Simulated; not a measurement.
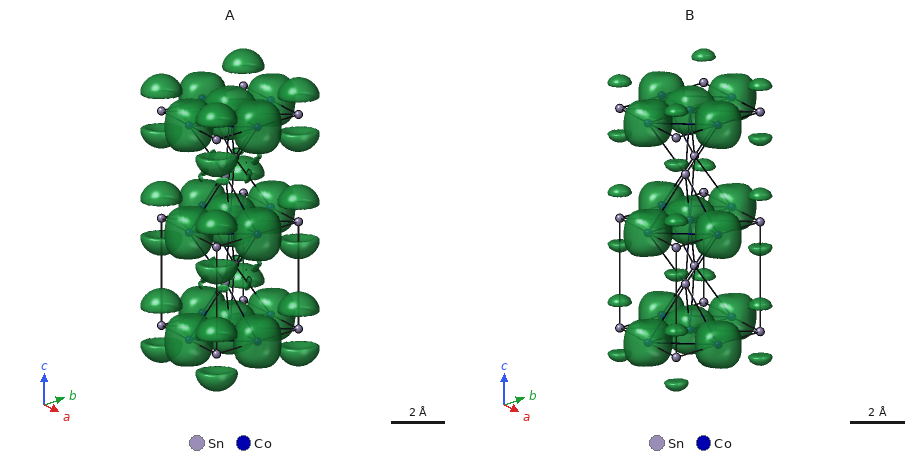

CoSn. Spin density of two self-consistent states of the same cell, at +0.08 (green) and −0.08 e/Å³ (red).

Space group P6/mmm; a cell that goes back to a database of computed crystals (as listed there, or changed since), not necessarily the ambient phase; computed pressure about 19 GPa in this cell; spin-polarised.

Theory: Kohn-Sham DFT of a periodic cell, PBEsol, built-in PAW.

In a PAW calculation such maps are meaningful between the atoms, not at the nuclei.

```cif
data_structure
_symmetry_space_group_name_H-M 'P 1'
_symmetry_Int_Tables_number 1
_cell_length_a 5.2460
_cell_length_b 5.2460
_cell_length_c 4.1876
_cell_angle_alpha 90.000
_cell_angle_beta 90.000
_cell_angle_gamma 120.000
_cell_volume 99.81
loop_
_atom_site_label
_atom_site_type_symbol
_atom_site_fract_x
_atom_site_fract_y
_atom_site_fract_z
_atom_site_occupancy
Sn1 Sn 0.00000 0.00000 0.00000 1
Sn2 Sn 0.33333 0.66667 0.50000 1
Sn3 Sn 0.66667 0.33333 0.50000 1
Co1 Co 0.50000 0.00000 0.00000 1
Co2 Co 0.50000 0.50000 0.00000 1
Co3 Co 0.00000 0.50000 0.00000 1
```

Which magnetic state is the more stable, and how do they differ?

Answer. State A: parallel main moments (a ferromagnetic arrangement) in this solution; Co: +2.7 μB (×3) in one cell of 6 atoms, with smaller moments on other sites: Sn (up to +0.45 μB). State B: parallel main moments (a ferromagnetic arrangement) in this solution; Co: +2.3 μB (×3) in one cell of 6 atoms, with smaller moments on other sites: Sn (up to +0.29 μB). State B lies lower by 1104 meV per atom.

Cost: of two timed runs behind this (PBEsol single point; inputs of 6 atoms), the shorter needed 18 s of wall time and the longer 19 s, on 2 threads of Arm Neoverse V2. Launch command: `dft run input.yaml --threads 2 --pin off --max-ram 5632MiB --backend cpu --events-out ev --progress --plain --runs-dir out`. The hosts were shared with other jobs. The program was a development build.
